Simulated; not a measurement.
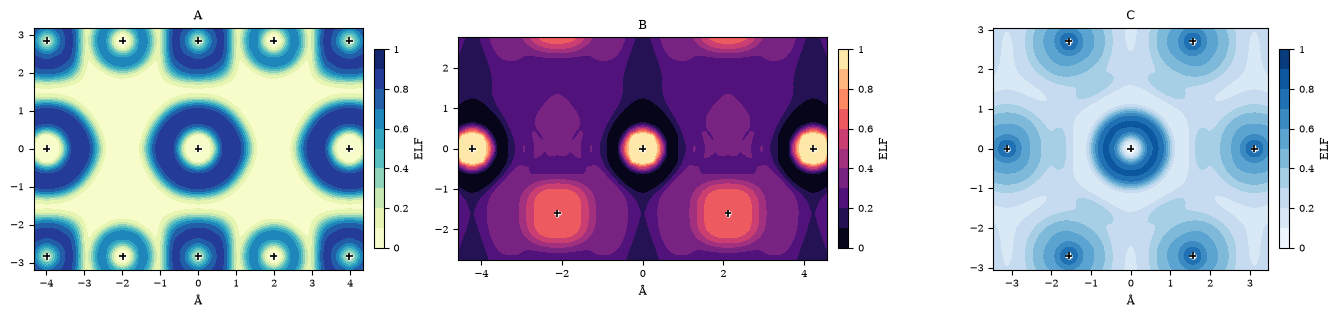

The ELF of 3 systems, each on a plane through atoms (crosses mark nuclei in the plane).

Level of theory: DFT, PBEsol, PAW with the program's default frozen-core files, scalar-relativistic.

System 1: LiPt, the (110) plane of the conventional cell. Space group P-6m2; changed on purpose from its base cell (equal xx and yy strain of +2 %, PAW files); computed pressure about −7 GPa in this cell; computed without spin polarisation.

```yaml
crystal:
  lattice:
    - [2.78256, 0.00000, 0.00000]
    - [-1.39128, 2.40977, 0.00000]
    - [0.00000, 0.00000, 4.22600]
  atoms:
    - { symbol: Li, position: [0.00000, 0.00000, 0.50000] }
    - { symbol: Pt, position: [0.66667, 0.33333, 0.00000] }
```

System 2: BaTiO3, the (001) plane of the conventional cell. Space group Amm2; changed on purpose from its base cell (zz strain of +3 %, PAW files); not relaxed (largest force 0.4 eV/Å); computed pressure about −9 GPa in this cell; computed without spin polarisation.

```
CELL_PARAMETERS angstrom
3.98410 0.00000 0.00000
0.00000 5.67410 0.00000
0.00000 0.00000 5.86235
ATOMIC_POSITIONS crystal
Ba 0.00000 0.00000 0.00000
Ba 0.00000 0.50000 0.50000
Ti 0.50000 0.50000 0.00790
Ti 0.50000 0.00000 0.50790
O 0.00000 0.00000 0.49210
O 0.00000 0.50000 0.99210
O 0.50000 0.25440 0.24811
O 0.50000 0.75440 0.74811
O 0.50000 0.74560 0.24811
O 0.50000 0.24560 0.74811
```

System 3: ZrHg3, the (001) plane of the conventional cell. Space group R-3m; changed on purpose from its base cell (equal xy, yz and zx shear strains of -2 %, PAW files).

Which map belongs to which system?

Panel A is system 2, BaTiO3: the plane holds Ba, Ti and O. Ti–O (1.99 Å): the ELF peaks at about 0.85 in the valence shell of O, 0.6 Å from its nucleus, and is about 0.20 at the midpoint: no shared electron pair shows on this line. Panel B is system 1, LiPt: the plane holds Li and Pt. Li–Pt (2.65 Å): the ELF is about 0.35 at the midpoint. Panel C is system 3, ZrHg3: the plane holds Zr and Hg. Zr–Hg (3.12 Å): the ELF is about 0.25 at the midpoint; no localised pair shows between them.

Cost: 3 timed runs behind this (inputs of 2 to 5 atoms) needed 6.9 to 10 s of wall time each, on 1 to 2 threads of Intel Xeon 6975P-C (Granite Rapids) or Intel Xeon Platinum 8488C (Sapphire Rapids). Launch command of the longest: `dft run input.yaml --threads 1 --pin off --max-ram 4096MiB --backend cpu --events-out ev --progress --plain --runs-dir out`. The hosts were shared, so the times are rough. The program was a development build.
